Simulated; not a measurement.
PrPd3

```cif
data_structure
_symmetry_space_group_name_H-M 'P 1'
_symmetry_Int_Tables_number 1
_cell_length_a 4.1075
_cell_length_b 4.1075
_cell_length_c 4.1075
_cell_angle_alpha 90.000
_cell_angle_beta 90.000
_cell_angle_gamma 90.000
_cell_volume 69.30
loop_
_atom_site_label
_atom_site_type_symbol
_atom_site_fract_x
_atom_site_fract_y
_atom_site_fract_z
_atom_site_occupancy
Pr1 Pr 0.00000 0.00000 0.00000 1
Pd1 Pd 0.00000 0.50000 0.50000 1
Pd2 Pd 0.50000 0.00000 0.50000 1
Pd3 Pd 0.50000 0.50000 0.00000 1
```

Space group Pm-3m; computed pressure about 10 GPa in this cell; the SCF solution may not be the lowest one; Hubbard U of 3.16 eV on Pr f only; site moments Pr: +2.0 μB in one cell of 4 atoms (parallel moments, as they must be, since the calculation's own cell holds one magnetic site); spin-polarised.

Method: DFT, PAW plane waves, PBE+U.

### What will maps of the electron localisation function show?

Pr–Pd (2.90 Å): the ELF is about 0.15 at the midpoint (no localised pair shows between them).

### What Bader charges does the calculation give?

Electrons move from Pr towards Pd. Bader charges: Pr +1.38 and Pd −0.46 e.

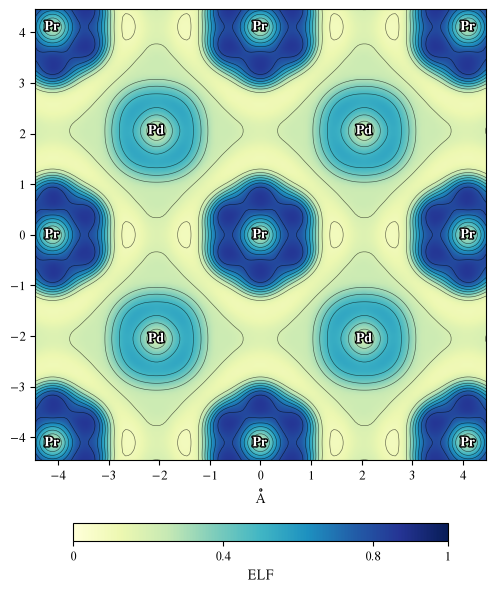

Computed electron localisation function on the (010) plane of the conventional cell. 

Run time: the run behind this (4 atoms in its input) needed 4.6 min (wall time) on one thread (processor not recorded). The program was a development build.
